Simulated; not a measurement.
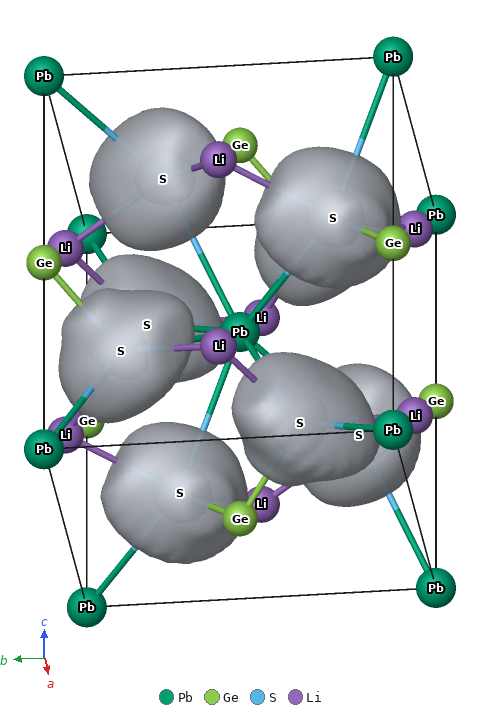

Li2GePbS4. Isosurface of the ELF at 0.7 (grey), seen at an oblique angle. Core shells are left out. Sticks mark near contacts.

Space group I-42m.

Level of theory: DFT, PAW plane waves, r2SCAN.

Core electrons are frozen (PAW), and the valence fields are smoothed inside the atomic spheres.

Identify the bonds, lone pairs and shells in this picture.

Answer. The ELF exceeds this value in eight regions on S in which the atom's valence shell and bonds are merged, counted in one cell of 16 atoms. Any copies at cell faces, edges or corners count once. Profiles from the grid: Ge–S (2.22 Å): the ELF peaks at about 0.85 in the valence shell of S, 0.9 Å from its nucleus, and is about 0.75 at the midpoint. Li–S (2.46 Å): the ELF peaks at about 0.90 in the valence shell of S, 0.9 Å from its nucleus, and falls to about 0 next to Li (a largely ionic contact).

Timing: the run behind this (8 atoms in its input) needed 2 min on one thread (processor not recorded). The program was a development build.
